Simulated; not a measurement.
System: ScPd₃, space group Pm-3m, 4 atoms in the cell.

```
Sc Pd
1.0
     3.96900    0.00000    0.00000
     0.00000    3.96900    0.00000
     0.00000    0.00000    3.96900
Sc Pd
1 3
Direct
  0.00000 0.00000 0.00000
  0.00000 0.50000 0.50000
  0.50000 0.00000 0.50000
  0.50000 0.50000 0.00000
```

Level of theory: DFT, PBE, all-electron LAPW, scalar-relativistic, no spin polarisation, 10×10×10 k mesh.

What does the calculation give for the electronic structure? The path is Γ–X–M–Γ–R–X–R–M.

A metal: bands cross the Fermi level along this path. Bands cross the Fermi level on every line of the path. At X the nearest levels lie 0.84 eV below and 0.07 eV above the Fermi level. The density of states at the Fermi level isn't well fixed here: it changes fast, and within 0.3 eV it runs from 0.9 to 4.6 per eV and cell.

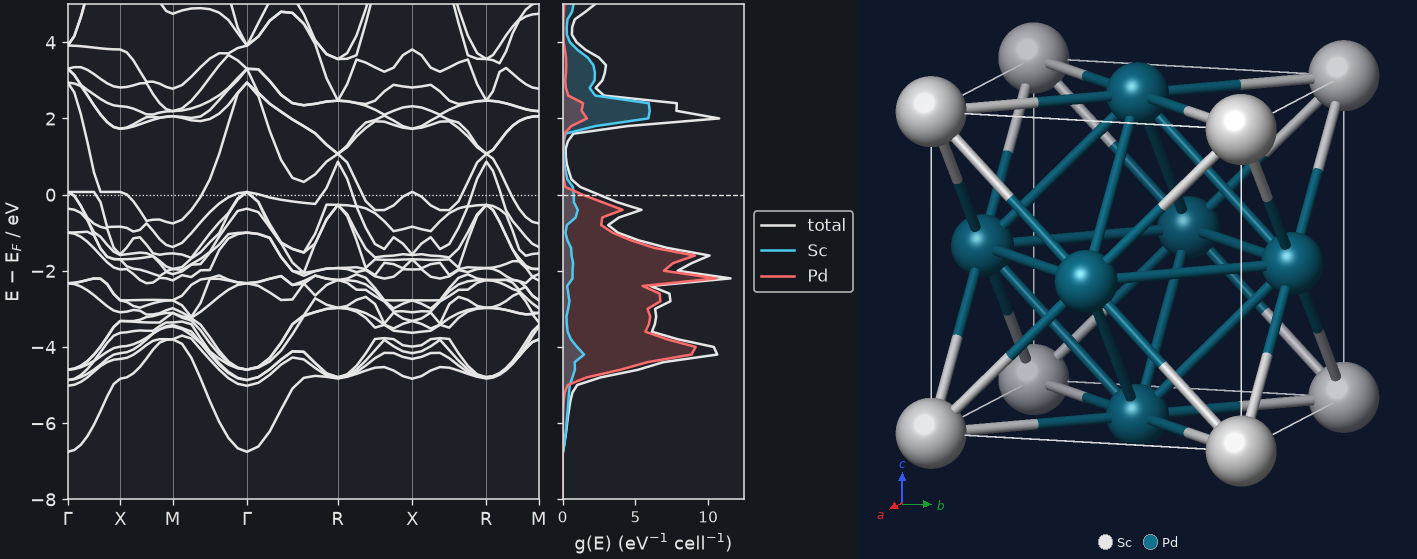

Band structure and density of states, beside the structure. Energies are counted from the Fermi level. The path runs straight from each named point to the next. The partial curves are projected on atomic shells.

The run behind this (4 atoms in its input) took 97 s of wall time on one thread (processor not recorded). The program was a development build.
